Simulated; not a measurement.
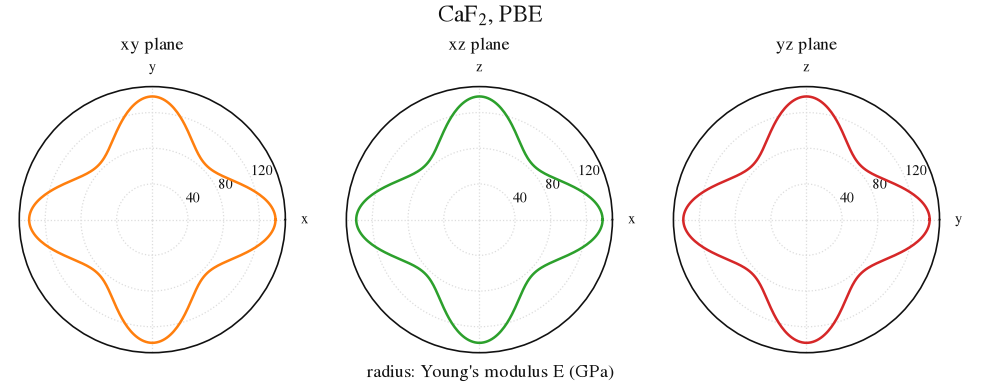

Plotted: Young's modulus as a function of direction in the xy, xz and yz planes for CaF₂, space group Fm-3m (No. 225) (cell built by us, not taken from a database).

The given structure:
```
CELL_PARAMETERS angstrom
0.00000 2.75539 2.75539
2.75539 0.00000 2.75539
2.75539 2.75539 0.00000
ATOMIC_POSITIONS crystal
Ca 0.00000 0.00000 0.00000
F 0.25000 0.25000 0.25000
F 0.75000 0.75000 0.75000
```

How it was computed, with an electronic-structure code: elastic stress-strain coefficients at zero temperature from small strains of the given cell, Voigt order xx yy zz yz xz xy, Cartesian axes of the cell vectors; plane waves with PAW datasets, Γ-centred k mesh. Level: PBE, no spin polarisation.

wave cutoff 420 eV; k mesh 8×8×8; occupations fixed; ions relaxed; strain amplitude 0.002.

> Between which limits does E lie over all directions?

Over all directions E runs from 76 to 138 GPa, a ratio of 1.81.

> What is E along the Cartesian axes and along their diagonal?

E is 138 GPa along x, y and z alike, and 76 GPa along the body diagonal x + y + z.

The PBE elastic-constant run behind this (3 atoms in its input) took 31 s on one thread of Intel Xeon at 2.7 GHz, with a peak memory of 0.38 GiB. Launch command: `dft run input.yaml --threads 1 --pin off --max-ram 2560MiB --backend cpu --events-out ev --progress --plain --runs-dir out`. The host was shared, and the program was a development build.
